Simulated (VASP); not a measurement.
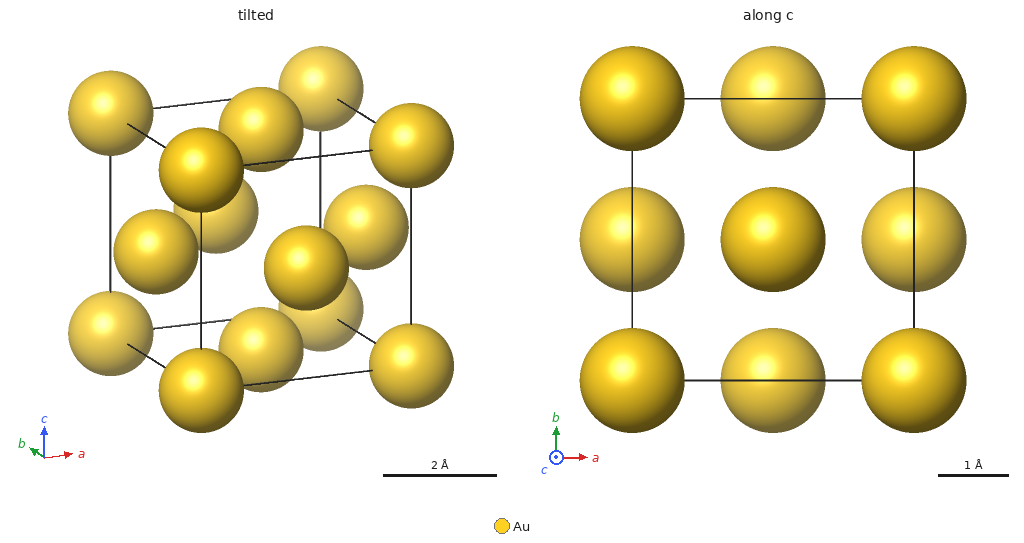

Au, face-centred cubic (Cu type), space group Fm-3m (No. 225), a = 4.070 Å, b = 4.070 Å, c = 4.070 Å, α = 90.00°, β = 90.00°, γ = 90.00°. An orthographic spheres-only view of the structure, slightly off an axis and along the c axis. Thin lines show the conventional unit cell, with boundary atoms drawn in all their periodic places. This one geometry was run with nine functionals. The cell is a structure as deposited in the Crystallography Open Database.

Alike in all runs: VASP 6.6.1; cutoff 520 eV; k mesh 11 × 11 × 11 on the run's cell of 1 atom; occupations fermi-dirac, width 0.05 eV; no spin polarisation; no spin-orbit coupling. LDA runs use LDA potentials, the others PBE ones. All runs are metallic. One further level without a band path is left out.

| level | pressure (GPa) |
| --- | --- |
| revPBE | 13.5 |
| LAK | 19.5 |
| LDA | ? |
| rSCAN | 7.0 |
| revTPSS | 1.9 |
| RPBE | 14.6 |
| MS2 | 0.4 |
| r2SCAN | 7.2 |
| SCAN | 1.7 |

What does LDA give?

Pressure -2.6 GPa. That is the lowest pressure of all.

Order the levels by the equilibrium volume that these pressures point to, smallest first.

LDA (-2.6 GPa), MS2 (0.4 GPa), SCAN (1.7 GPa), revTPSS (1.9 GPa), rSCAN (7.0 GPa), r2SCAN (7.2 GPa), revPBE (13.5 GPa), RPBE (14.6 GPa), LAK (19.5 GPa). A higher pressure at one volume points to a larger equilibrium volume, as long as the bulk moduli are alike; rows a few tenths of a GPa apart can't be told apart.

Caveat: rows whose functional differs from that of their potentials carry a shift in pressure and volume, which can reorder them; spin-orbit coupling is left out, which matters for Au, if less for volumes and forces than for levels.

Cost: 9 timed runs behind this took 11 to 99 s of wall time each (median 34 s), on one MPI rank of various Intel Xeon processors. For example: revPBE band structure, 11 s; LDA band structure, 14 s; LAK band structure, 31 s; revTPSS band structure, 42 s; rSCAN band structure, 62 s; r2SCAN band structure, 99 s. Launch command: `mpirun -np 1 vasp_std > vasp.out`. This isn't a like-for-like benchmark. The hosts were shared with other jobs.
